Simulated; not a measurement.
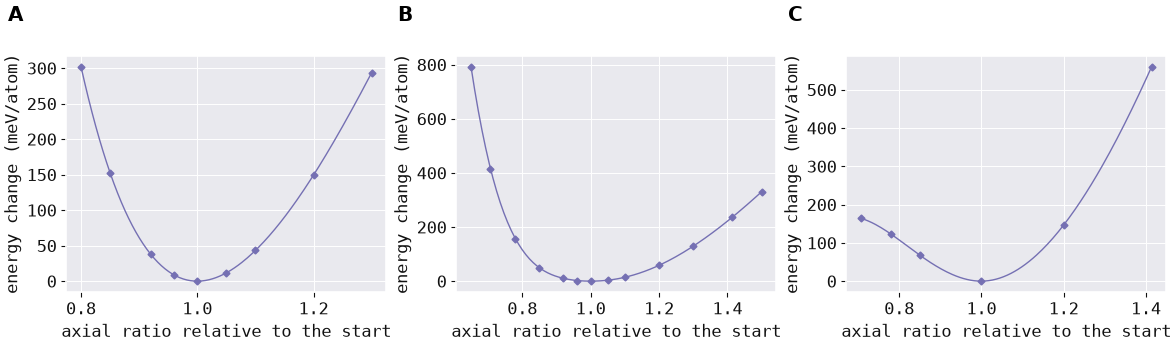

Each panel shows the energy change against relative axial ratio for one of these solids: Si₂Ni, Fm-3m (No. 225), 13.5 Å³/atom, path tetragonal; SiNi₃, Pm-3m (No. 221), 10.8 Å³/atom, path tetragonal; ZnO, P6_3mc (No. 186), 12.3 Å³/atom, path axial.

How it was computed, with an electronic-structure code: deformation of a crystal at fixed volume, lengths along the axis scaled against those across it, fractional coordinates fixed, by plane-wave density functional theory with PAW datasets, free energies less that of the undisturbed cell, pressure positive in compression; scalar-relativistic. Level: PBE, no spin polarisation.

> Match the panels to the solids.

A is ZnO (energy change from 0 meV/atom to 302 meV/atom); B is Si₂Ni (energy change from 0 meV/atom to 793 meV/atom); C is SiNi₃ (energy change from 0 meV/atom to 560 meV/atom).

For Si₂Ni, limits of the calculation: no spin polarisation, a magnetic state may lie lower.

For SiNi₃, limits of the calculation: no spin polarisation, a magnetic state may lie lower.

For ZnO, limits of the calculation: gap closes along the scan on a mesh chosen for the insulator; the atomic fractions, and in a volume scan the shape, are frozen while scaling, which makes layered, chain and framework solids too stiff.

Time and hardware: 27 of the runs behind this (PBE single point; inputs of 3 to 4 atoms) needed 3.7 to 41 s of wall time each (median 8 s), on one thread of Intel Xeon Platinum 8259CL (Skylake/Cascade Lake) or Intel Xeon Platinum 8488C (Sapphire Rapids). The hosts were shared, and the program was a development build.
